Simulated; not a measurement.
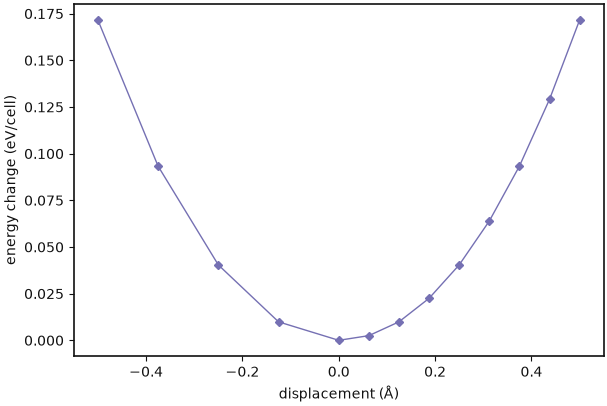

The figure shows the energy change against displacement for KBr, space group Fm-3m (No. 225).

Starting cell:
```yaml
crystal:
  lattice:
    - [0.00000, 3.29250, 3.29250]
    - [3.29250, 0.00000, 3.29250]
    - [3.29250, 3.29250, 0.00000]
  atoms:
    - { symbol: K, position: [0.00000, 0.00000, 0.00000] }
    - { symbol: Br, position: [0.50000, 0.50000, 0.50000] }
```

How it was computed, with an electronic-structure code: all atoms of one element of a crystal moved along a line, all else fixed, by plane-wave density functional theory with PAW datasets, free energies less that of the undisturbed cell, pressure positive in compression; scalar-relativistic. Level: PBE, no spin polarisation.

- wave cutoff: 420 eV
- k mesh: 6×6×6
- occupations: Gaussian
- smearing width: 0.05 eV
- k shift: (0, 0, 0) (mesh steps)
- start: as given
- moved element: Br
- direction: (0, −0.7071, −0.7071) (Cartesian unit vector)

The points at displacement −0.375, −0.125, 0.25 and 0.5 follow from computed ones by symmetry.

From this curve and the settings, what does the calculation give for the force along the direction (sum over moved atoms), pressure and gap on the k mesh at the same points?

The force along the direction (sum over moved atoms) falls from 0.74 eV/Å at displacement −0.5000 Å to −0.74 eV/Å at 0.5000 Å, and changes sign near 0.00 Å. The pressure goes from 2.269 GPa at displacement −0.5000 Å to 2.269 GPa at 0.5000 Å, not monotonically, with a low of 0.834 GPa at 0.0000 Å. The gap on the k mesh stays open and runs from 4.513 eV at displacement −0.5000 Å to 4.513 eV at 0.5000 Å, with its least value, 4.454 eV, at 0.0000 Å.

```tsv
displacement (Å)	force along the direction (sum over moved atoms) (eV/Å)	pressure (GPa)	gap on the k mesh (eV)
-0.5000	0.74	2.269	4.513
-0.3750	0.52	1.635	4.489
-0.2500	0.33	1.188	4.470
-0.1250	0.16	0.922	4.458
0.0000	0.00	0.834	4.454
0.0625	-0.08	0.856	4.455
0.1250	-0.16	0.922	4.458
0.1875	-0.24	1.033	4.463
0.2500	-0.33	1.188	4.470
0.3125	-0.42	1.388	4.478
0.3750	-0.52	1.635	4.489
0.4375	-0.63	1.928	4.500
0.5000	-0.74	2.269	4.513
```

Keep in mind: reference crystal is not relaxed.

Timing: 9 of the runs behind this (PBE single point; inputs of 2 atoms) took 1.3 to 6.6 s of wall time each (median 4.7 s), on one thread of Arm Neoverse V2 (where recorded). Launch command of the longest: `dft run input.yaml --threads 1 --pin off --max-ram 1228MiB --backend cpu --events-out ev --progress --plain --runs-dir out`. Some hosts were shared, so the times are rough. The program was a development build.
